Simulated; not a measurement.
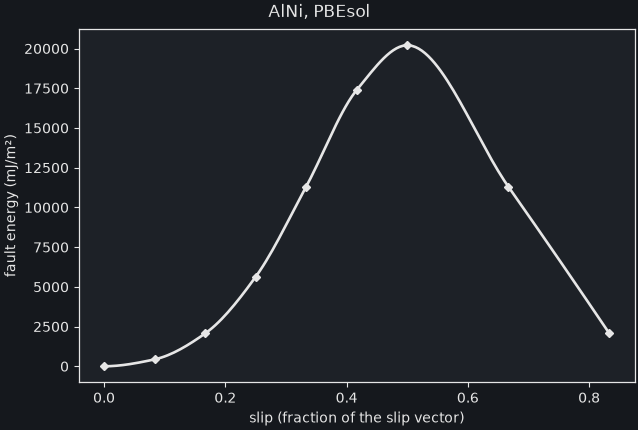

The plot gives the computed fault energy against slip for AlNi, space group Pm-3m (No. 221).

Structure:
```
CELL_PARAMETERS angstrom
0.00000 -2.86217 0.00000
0.00000 0.00000 -2.86217
8.58650 0.00000 0.00000
ATOMIC_POSITIONS crystal
Al 0.00000 0.00000 0.24998
Al 0.00000 0.00000 0.58332
Al 0.00000 0.00000 0.91665
Ni 0.50000 0.50000 0.08332
Ni 0.50000 0.50000 0.41665
Ni 0.50000 0.50000 0.74998
```

Computed with an electronic-structure code: rigid slide of a crystal across a plane by tilting cell vector c, one fault a cell, unrelaxed, by plane-wave density functional theory with PAW datasets, free energies less that of the undisturbed cell; scalar-relativistic. Level: PBEsol, no spin polarisation.

```
          setting                                        value
      wave cutoff                                       420 eV
           k mesh                                      20×20×7
      occupations                                     Gaussian
   smearing width                                      0.15 eV
          k shift                       (0, 0, 0) (mesh steps)
            start                                      relaxed
height of the cut                0 (fraction of cell vector c)
      slip vector  (1, -1) (multiples of cell vectors a and b)
```

The points at slip 0.6667 and 0.8333 follow from computed ones by symmetry.

From this curve and the settings, what does the calculation give for the shear traction at the same points?

The shear traction goes from 0 GPa at slip 0.0000 to −73 GPa at 0.8333, not monotonically, with a high of 189 GPa at 0.3333 and a low of −189 GPa at 0.6667.

```json
{"slip (fraction of the slip vector)": "0.0000", "shear traction (GPa)": "0"}
{"slip (fraction of the slip vector)": "0.0833", "shear traction (GPa)": "27"}
{"slip (fraction of the slip vector)": "0.1667", "shear traction (GPa)": "73"}
{"slip (fraction of the slip vector)": "0.2500", "shear traction (GPa)": "140"}
{"slip (fraction of the slip vector)": "0.3333", "shear traction (GPa)": "189"}
{"slip (fraction of the slip vector)": "0.4167", "shear traction (GPa)": "152"}
{"slip (fraction of the slip vector)": "0.5000", "shear traction (GPa)": "0"}
{"slip (fraction of the slip vector)": "0.6667", "shear traction (GPa)": "-189"}
{"slip (fraction of the slip vector)": "0.8333", "shear traction (GPa)": "-73"}
```

Limits of the calculation: atoms far too close at some points of the scan; no spin polarisation, a magnetic state may lie lower.

Run times: 7 of the runs behind this (PBEsol single point; inputs of 6 atoms) needed 14 to 73 s of wall time each (median 59 s), on 2 threads of Intel Xeon Platinum 8375C (Ice Lake). Launch command: `dft run input.yaml --threads 2 --pin off --max-ram 5120MiB --backend cpu --events-out ev --progress --plain --runs-dir out`. The hosts were shared, so the times are rough. The program was a development build.
